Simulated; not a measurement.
Zn23CrS24 (cell with a defect)

```cif
data_structure
_symmetry_space_group_name_H-M 'P 1'
_symmetry_Int_Tables_number 1
_cell_length_a 9.9426
_cell_length_b 9.9426
_cell_length_c 9.9426
_cell_angle_alpha 84.081
_cell_angle_beta 84.081
_cell_angle_gamma 84.081
_cell_volume 968.18
loop_
_atom_site_label
_atom_site_type_symbol
_atom_site_fract_x
_atom_site_fract_y
_atom_site_fract_z
_atom_site_occupancy
Cr1 Cr 0.66427 0.83093 0.49760 1
Zn1 Zn 0.33306 0.49973 0.16640 1
Zn2 Zn 0.99896 0.66660 0.33346 1
Zn3 Zn 0.50012 0.16563 0.33327 1
Zn4 Zn 0.49994 0.66679 0.83230 1
Zn5 Zn 0.16674 0.33282 0.50020 1
Zn6 Zn 0.83331 0.00046 0.16760 1
Zn7 Zn 0.16615 0.83353 0.00007 1
Zn8 Zn 0.83379 0.50093 0.66665 1
Zn9 Zn 0.66687 0.33341 0.99949 1
Zn10 Zn 0.33427 0.99998 0.66713 1
Zn11 Zn 0.00035 0.16702 0.83369 1
Zn12 Zn 0.66578 0.49776 0.33201 1
Zn13 Zn 0.33362 0.16669 0.00012 1
Zn14 Zn 0.00003 0.33346 0.16695 1
Zn15 Zn 0.49868 0.83244 0.16443 1
Zn16 Zn 0.50024 0.33364 0.66628 1
Zn17 Zn 0.16697 0.99961 0.33357 1
Zn18 Zn 0.83295 0.66690 0.00031 1
Zn19 Zn 0.16679 0.50029 0.83336 1
Zn20 Zn 0.83426 0.16831 0.50084 1
Zn21 Zn 0.66750 0.00093 0.83498 1
Zn22 Zn 0.33110 0.66535 0.49911 1
Zn23 Zn 0.00165 0.83417 0.66759 1
S1 S 0.53763 0.70430 0.37097 1
S2 S 0.20829 0.37496 0.04163 1
S3 S 0.87437 0.54163 0.20862 1
S4 S 0.37528 0.04104 0.20830 1
S5 S 0.37497 0.54195 0.70770 1
S6 S 0.04244 0.20827 0.37512 1
S7 S 0.70858 0.87535 0.04306 1
S8 S 0.04160 0.70845 0.87577 1
S9 S 0.70868 0.37640 0.54192 1
S10 S 0.54178 0.20910 0.87494 1
S11 S 0.20973 0.87525 0.54202 1
S12 S 0.87571 0.04238 0.70904 1
S13 S 0.54109 0.37344 0.20755 1
S14 S 0.20883 0.04188 0.87528 1
S15 S 0.87521 0.20862 0.04216 1
S16 S 0.37421 0.70776 0.04010 1
S17 S 0.37555 0.20836 0.54174 1
S18 S 0.04169 0.87507 0.20889 1
S19 S 0.70841 0.54222 0.87503 1
S20 S 0.04195 0.37550 0.70854 1
S21 S 0.70974 0.04311 0.37697 1
S22 S 0.54364 0.87640 0.70978 1
S23 S 0.20677 0.54088 0.37442 1
S24 S 0.87644 0.71030 0.54307 1
```

Spin-polarised.

These are results of DFT PBE, scalar-relativistic, plane waves, PAW, not measurements.

**What can the converged valence pseudo-density, electron localisation function and spin density tell about the bonding?**

Zn–S (2.36 Å): ρ at the midpoint is about 0.49 e/Å³; the ELF peaks at about 0.90 in the valence shell of S, 0.8 Å from its nucleus, and is about 0.55 at the midpoint.
Cr–S (2.40 Å): ρ is about 0.49 e/Å³ halfway; the ELF peaks at about 0.90 in the valence shell of S, 0.8 Å from its nucleus, and is about 0.45 at the midpoint.
The spin density sits on Cr: +3.2 μB in one cell of 48 atoms: a single local moment. The cell of the calculation (48 atoms) carries 4.0 μB of net spin moment.

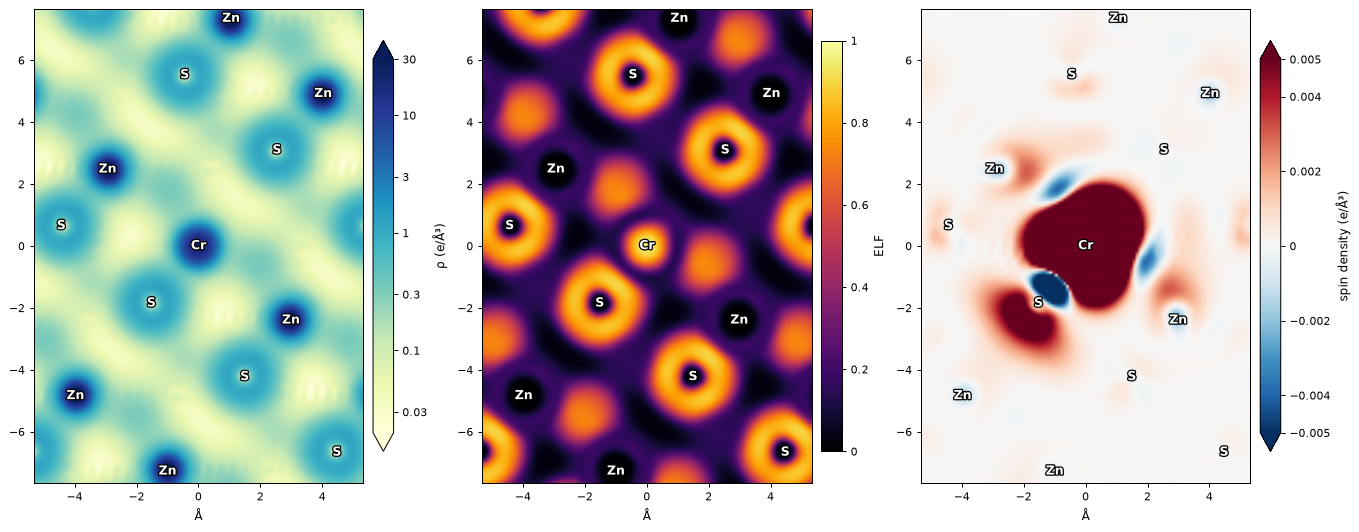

Computed valence pseudo-density, electron localisation function and spin density on the (011̄) plane of the calculation cell, in this order. 

A run of the PBE relaxation behind this (48 atoms in its input) took 7.9 min of wall time on 4 threads of Arm Neoverse V1, with a peak memory of 4.5 GiB. The command was `dft run input.yaml --threads 4 --pin off --max-ram 6144MiB --backend cpu --events-out ev --progress --plain --runs-dir out`. The host was shared with other jobs. The program was a development build.
